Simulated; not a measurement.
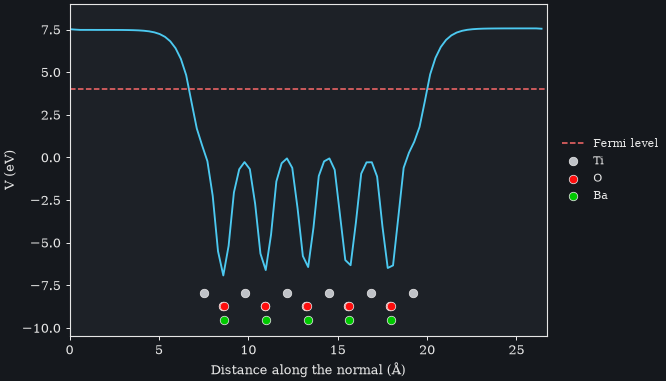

Plane-averaged electrostatic potential energy of an electron across the slab; circles at the bottom mark the heights of the atoms.

Input of the run:

```
crystal:
  lattice:
    - [5.7261413067, 0.0, 0.0]
    - [-2.8630706534, 4.9940961673, 0.0]
    - [0.0, 0.0, 26.6986687433]
  atoms:
    - { symbol: Ti, position: [0.3467312517, 0.6934625034, 0.2809128827] }
    - { symbol: O, position: [0.6529885655, 0.8166007087, 0.3211007124] }
    - { symbol: O, position: [0.1636121432, 0.8166007087, 0.3211007124] }
    - { symbol: O, position: [0.1565545679, 0.3131091357, 0.3229627036] }
    - { symbol: Ba, position: [0.6711431391, 0.3422862783, 0.3234829997] }
    - { symbol: Ti, position: [0.0145655937, 0.0291311874, 0.3685477296] }
    - { symbol: O, position: [0.3208229075, 0.1522693926, 0.4087355593] }
    - { symbol: O, position: [0.8314464851, 0.1522693926, 0.4087355593] }
    - { symbol: O, position: [0.8243889098, 0.6487778197, 0.4105975505] }
    - { symbol: Ba, position: [0.3389774811, 0.6779549622, 0.4111178466] }
    - { symbol: Ti, position: [0.6823999357, 0.3647998714, 0.4561825765] }
    - { symbol: O, position: [0.9886572495, 0.4879380766, 0.4963704063] }
    - { symbol: O, position: [0.4992808271, 0.4879380766, 0.4963704063] }
    - { symbol: O, position: [0.4922232518, 0.9844465036, 0.4982323975] }
    - { symbol: Ba, position: [0.0068118231, 0.0136236462, 0.4987526936] }
    - { symbol: Ti, position: [0.3502342777, 0.7004685553, 0.5438174235] }
    - { symbol: O, position: [0.6564915915, 0.8236067606, 0.5840052532] }
    - { symbol: O, position: [0.1671151691, 0.8236067606, 0.5840052532] }
    - { symbol: O, position: [0.1600575938, 0.3201151876, 0.5858672444] }
    - { symbol: Ba, position: [0.6746461651, 0.3492923302, 0.5863875405] }
    - { symbol: Ti, position: [0.0180686196, 0.0361372393, 0.6314522704] }
    - { symbol: O, position: [0.3243259334, 0.1592754445, 0.6716401001] }
    - { symbol: O, position: [0.8349495111, 0.1592754445, 0.6716401001] }
    - { symbol: O, position: [0.8278919358, 0.6557838715, 0.6735020913] }
    - { symbol: Ba, position: [0.3424805071, 0.6849610141, 0.6740223874] }
    - { symbol: Ti, position: [0.6859029616, 0.3718059232, 0.7190871173] }
basis:
  ecutwfc: 420
kpoints:
  mp_grid: { grid: [6, 6, 1] }
hamiltonian:
  xc: pbe
scf:
  occupations: { method: gaussian, width: 0.05 }
output:
  forces: true
  stress: true
  eigenvalues: true
  write_density: true
  write_potential: true
  elf: true
  volumetric_format: npy
efield:
  axis: 3
  dipole_correction: true
  ramp_width: 0.04
```

Command:
```bash
dft run input.yaml --threads 4 --pin off --max-ram 10240MiB --backend cpu --events-out ev --progress --plain --runs-dir out
```

### Read off the work function of each face.

The work function is 3.57 eV at the right face and 3.48 eV at the left.

### Do the two faces differ, and what does that say about the slab's dipole?

The vacuum levels differ by 0.09 eV, so the slab carries a dipole along its normal.

### How thick are slab and vacuum?

The outermost atoms are 11.7 Å apart, which leaves 15.0 Å of vacuum in a cell 26.7 Å high.

The atoms aren't at rest in this cell (largest force 4.6 eV/Å), so the relaxed material can differ.

Time and hardware: the PBE single point behind this (26 atoms in its input) took 2 min of wall time on 4 threads of Arm Neoverse V1, with a peak memory of 2.6 GiB. The host was shared with other jobs. The program was a development build.
